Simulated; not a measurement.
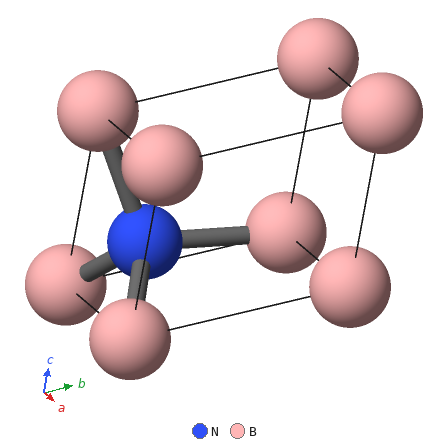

System: BN, space group F-43m (No. 216). The picture shows the cell.

The given structure:
```
CELL_PARAMETERS angstrom
0.00000 1.81300 1.81300
1.81300 0.00000 1.81300
1.81300 1.81300 0.00000
ATOMIC_POSITIONS crystal
N 0.25000 0.25000 0.25000
B 0.00000 0.00000 0.00000
```

Method: plane-wave DFT, no spin polarisation; elastic constants in Voigt order on the axes of the given cell. Level: LDA.

k mesh 10×10×10; occupations fixed; potentials built-in PAW; wave cutoff 420 eV; density cutoff 1680 eV; program settings xc grid level 1.

Predict the Young's modulus as a function of direction in the xy, xz and yz planes.

Over all directions E runs from 710 to 920 GPa, a ratio of 1.30. E is 710 GPa along x, y and z alike, and 920 GPa along the body diagonal x + y + z. The Hill averages are K = 350 GPa and G = 377 GPa; K/G = 0.93.

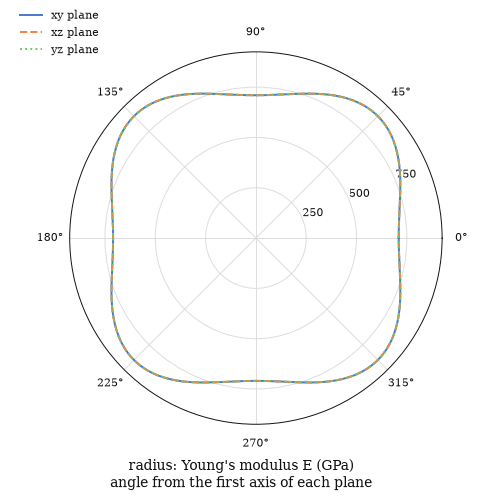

Limits of the calculation: cell stressed by over 3 GPa; pulay correction over one gpa.

The LDA elastic-constant run behind this (2 atoms in its input) took 10 s of wall time on 2 threads of Intel Xeon at 2.7 GHz, with a peak memory of 0.33 GiB. The command was `dft run input.yaml --threads 2 --pin off --max-ram 5632MiB --backend cpu --events-out ev --progress --plain --runs-dir out`. The host was shared, and the program was a development build.
